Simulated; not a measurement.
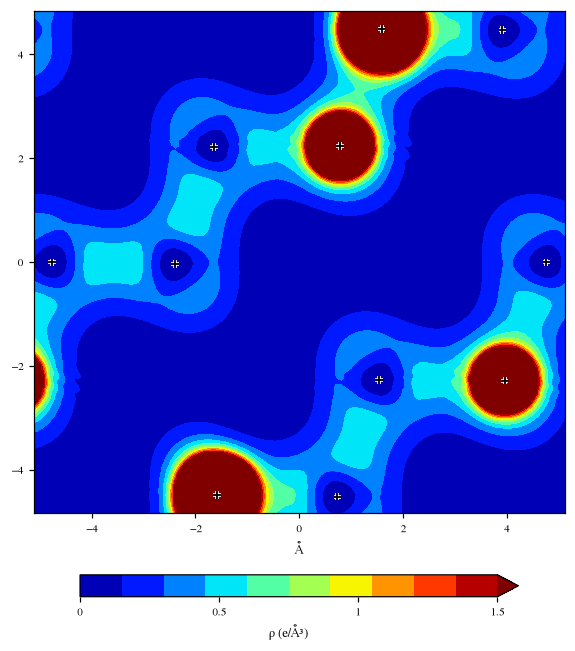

The valence pseudo-density on a plane through atoms (crosses mark nuclei in the plane).

The calculation used DFT PBE, scalar-relativistic, plane waves, PAW.

Candidates:
A. Si₂₇Ge₄Ru (cell with a defect), a = 9.53 Å, b = 9.53 Å, c = 9.53 Å, α = 109.47°, β = 109.47°, γ = 109.47°. The program warned that a starting moment wasn't kept; spin-polarised, but the moments vanished.
B. Cu, a = 3.63 Å, b = 3.63 Å, c = 3.63 Å, α = 90.00°, β = 90.00°, γ = 90.00°. Space group Fm-3m; computed without spin polarisation.
C. Si, a = 5.47 Å, b = 5.47 Å, c = 5.47 Å, α = 90.00°, β = 90.00°, γ = 90.00°. Space group Fd-3m; a structure from a database of computed crystals, not necessarily the ambient phase.

**Which system is this?**

Candidate A: Si₂₇Ge₄Ru on the (101̄) plane of the calculation cell, which holds Ru, Si and Ge. Si–Ru (2.33 Å): ρ at the midpoint is about 0.7 e/Å³. Si–Si (2.38 Å): ρ at the midpoint is about 0.55 e/Å³.

Wall-clock times: PBE cell relaxation (2 runs), 0.37 to 4.4 s each on 1 to 8 threads; PBE relaxation (32 atoms), 63 s on 4 threads. They ran on AMD EPYC 9R45 (Zen 5). Each time covers all that its run computed. The hosts were shared with other jobs. The program was a development build.
